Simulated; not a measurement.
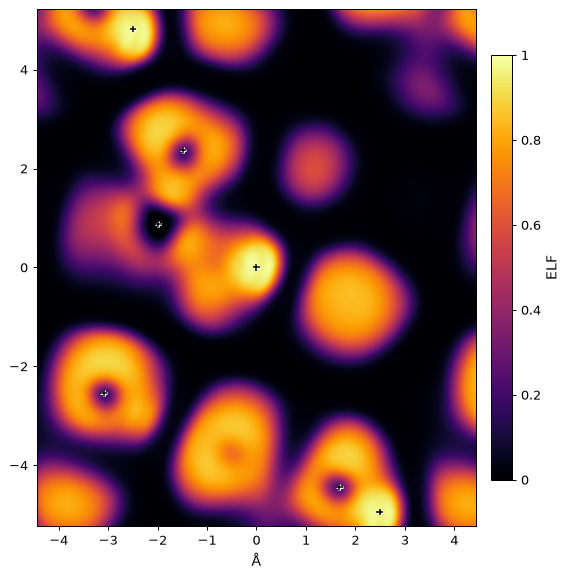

The electron localisation function on a plane through atoms (crosses mark nuclei in the plane).

Method: DFT, r2SCAN, plane-wave PAW, default files, scalar-relativistic.

Candidates:
A. Sr3Ti2O7, a = 3.90 Å, b = 3.90 Å, c = 20.40 Å, α = 90.00°, β = 90.00°, γ = 90.00°. Space group I4/mmm; computed without spin polarisation.
B. H2SO4, a = 8.18 Å, b = 4.82 Å, c = 9.08 Å, α = 90.00°, β = 110.65°, γ = 90.00°. Space group Cc; a structure from a database of computed crystals, not necessarily the ambient phase; not relaxed (largest force 0.5 eV/Å); computed pressure about −4 GPa in this cell.

### Which system is this?

Candidate B: H2SO4 on the (011) plane of the conventional cell, which holds H, S and O. O–H (0.99 Å): the ELF climbs to about 1 towards the hydrogen, as it does in any bond to H (a covalent bond by its length). S–O (1.58 Å): the ELF peaks at about 0.85 between the atoms: a polar covalent bond.

Of two timed runs behind this (inputs of 12 to 14 atoms), the shorter took 31 s of wall time and the longer 99 s, on one thread of Intel Xeon Platinum 8259CL (Skylake/Cascade Lake) or Intel Xeon Platinum 8488C (Sapphire Rapids). The hosts were shared, so the times are rough. The program was a development build.
